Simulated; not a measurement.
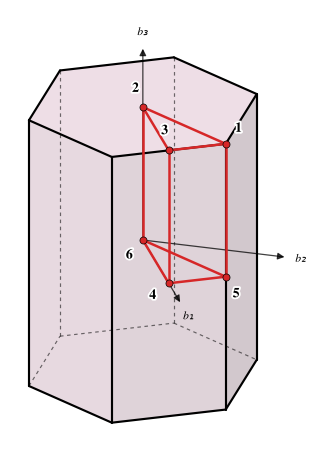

For Au, the end point of a relaxation with DFT, PBE, plane waves (420 eV) with PAW, scalar-relativistic; the starting structure was generated, so it need not be a known form of this composition: the first Brillouin zone of a primitive hexagonal lattice (hP; extended symbol hP2) is drawn with its special points numbered. Symmetry computed with spglib at a tolerance of 0.002 Å; standard conventional cell.

a = 4.740 Å, b = 4.740 Å, c = 2.832 Å, α = 90.00°, β = 90.00°, γ = 120.00°.

Labels and path follow the convention of Hinuma et al. (2017), as computed by seekpath; the arrows show the directions of the reciprocal primitive vectors b₁, b₂, b₃, in which coordinates are given.

Which special point is each number?

| no. | label | coordinates |
| --- | --- | --- |
| 1 | H | (1/3, 1/3, 1/2) |
| 2 | A | (0, 0, 1/2) |
| 3 | L | (1/2, 0, 1/2) |
| 4 | M | (1/2, 0, 0) |
| 5 | K | (1/3, 1/3, 0) |
| 6 | Γ | (0, 0, 0) |

Time and hardware: the PBE relaxation behind this (3 atoms in its input) took 36 s (wall time) on one thread of Intel Xeon Platinum 8259CL (Skylake/Cascade Lake). The host was shared, so the time is rough. The program was a development build.
